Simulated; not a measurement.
Consider FeNi3.

Space group R-3m; spin-polarised. Net moment 4.5 μB in the 4-atom cell of the calculation; not all magnetic orders were tried. The cell comes from a database of computed structures, not from a measurement.

Input

```
crystal:
  lattice:
    - [-1.2493709703, 2.1639739981, 0.0]
    - [-2.4987419406, 0.0, 0.0]
    - [-1.2493709703, 0.721324666, 8.1720750979]
  atoms:
    - { symbol: Fe, position: [0.0, 0.0, 0.0], spin: 4.0 }
    - { symbol: Ni, position: [0.74969, 0.74969, 0.75093], spin: 2.0 }
    - { symbol: Ni, position: [0.5, 0.5, 0.5], spin: 2.0 }
    - { symbol: Ni, position: [0.25031, 0.25031, 0.24907], spin: 2.0 }
magnetization:
  spin_polarized: true
basis:
  ecutwfc: 420
  fft_grid_basis: typed
kpoints:
  mp_grid: { grid: [15, 15, 16] }
hamiltonian:
  xc: pbe
  pseudopotentials: { kind: paw }
scf:
  occupations: { method: gaussian, width: 0.05 }
output:
  forces: true
  stress: true
  eigenvalues: true
  bader: true
  write_density: true
  volumetric_format: npy
  populations: true
  elf: true
```

Command:

```sh
dft run input.yaml --threads 2 --pin off --max-ram 4096MiB --backend cpu --events-out ev --progress --plain --runs-dir out
```

The picture shows the conventional cell (a = 2.50 Å, b = 2.50 Å, c = 24.52 Å, α = 90.00°, β = 90.00°, γ = 120.00°).

All numbers below come from DFT PBE, scalar-relativistic, plane waves, PAW.

Q: Predict the deformation density (crystal less neutral atoms): where will charge gather?

A: Fe–Ni (2.49 Å): Δρ is +0.013 e/Å³ at the midpoint. Fe–Fe (2.50 Å): Δρ is +0.02 e/Å³ at the midpoint. Ni–Ni (2.50 Å): Δρ is +0.007 e/Å³ at the midpoint. Over the whole cell, outside the masked cores, the largest gain, 0.03 e/Å³, lies 1.4 Å from an iron nucleus and 1.7 Å from a nickel one, and the largest loss lies at the edge of the masked core of Fe. In all about 0.08 e an atom is rearranged against the free atoms. Bader charges: Fe +0.19 and Ni −0.08 to −0.02 e. Among metals such charges hang on how the charge between the atoms is shared out.

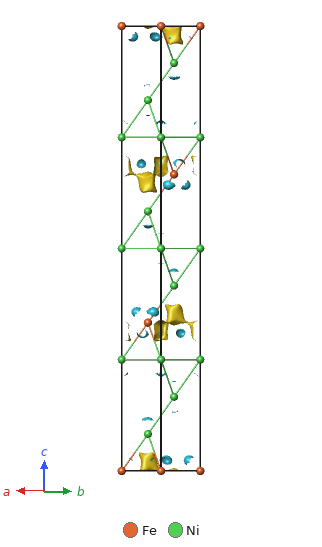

Computed deformation density: yellow surfaces at +0.02 and cyan ones at −0.02 e/Å³, in the conventional cell seen along [110] (the regions close to the nuclei are left out).

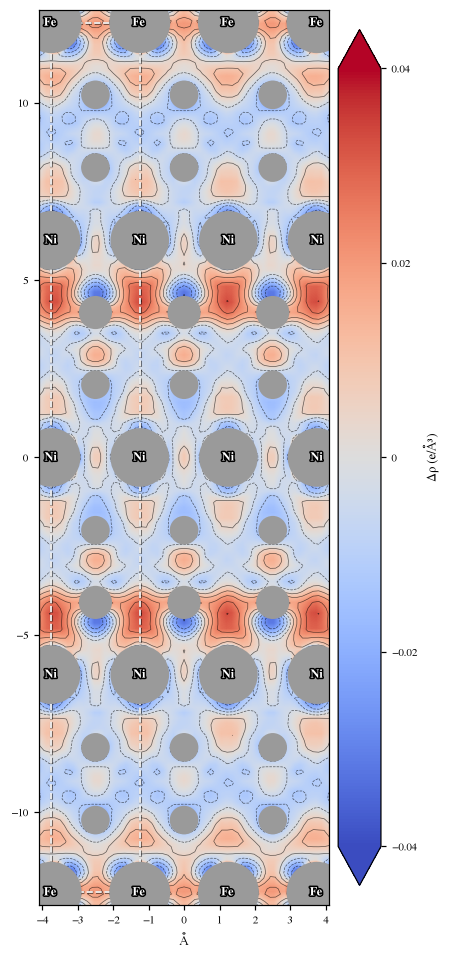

Computed deformation density: a map on the (010) plane of the conventional cell, with grey discs over the atomic cores.

Cores are masked to 0.9 Å (Fe) and 0.8 Å (Ni).

The plotted fields are those of the smooth pseudo-waves, so they aren't physical inside the PAW spheres.

Run time: the run behind this (4 atoms in its input) took 7.4 min on 2 threads of Arm Neoverse N1, with a peak memory of 2.7 GiB. The host was shared, and the program was a development build.
